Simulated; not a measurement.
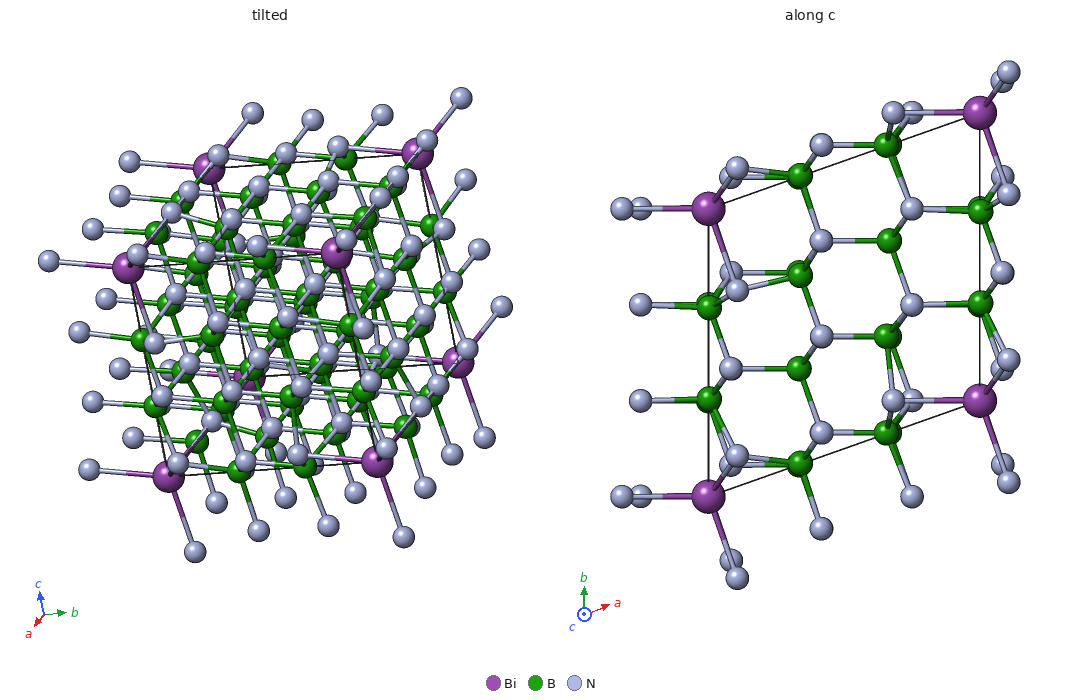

Ball-and-stick representation of a periodic structure, projected slightly off an axis and along the c axis. Lines trace the edges of the simulation cell. A few atoms beyond the faces are included.

The cell is given by a = 7.69 Å, b = 7.69 Å, c = 7.69 Å, α = 60.00°, β = 60.00°, γ = 60.00°.

The composition is BiB26N27.

> Identify the Bravais lattice.

Face-centred cubic.

> What surrounds each Bi atom?

Each Bi has four N in a tetrahedral arrangement at about 2.0 Å.

> How is B coordinated?

Each B has four N in a distorted tetrahedral arrangement at about 1.5 to 1.6 Å.

> How do the bonded atoms link up through the crystal?

The bonds build a three-dimensional framework.

It goes back to a structure listed in the Materials Project, repeated into a supercell with a point defect put in. The atoms were relaxed in a fixed cell with DFT, PBE, plane-wave PAW, scalar-relativistic.

At this level of theory the cell isn't at rest (compressed, at 27 GPa), so its distances can differ from those at equilibrium, the more so the softer the solid.

Cost: the run behind this (54 atoms in its input) took 84 s on one thread of Intel Xeon 6975P-C (Granite Rapids). Launch command: `dft run input.yaml --threads 1 --pin off --max-ram 3072MiB --backend cpu --events-out ev --progress --plain --runs-dir out`. The host was shared, so the time is rough. The program was a development build.
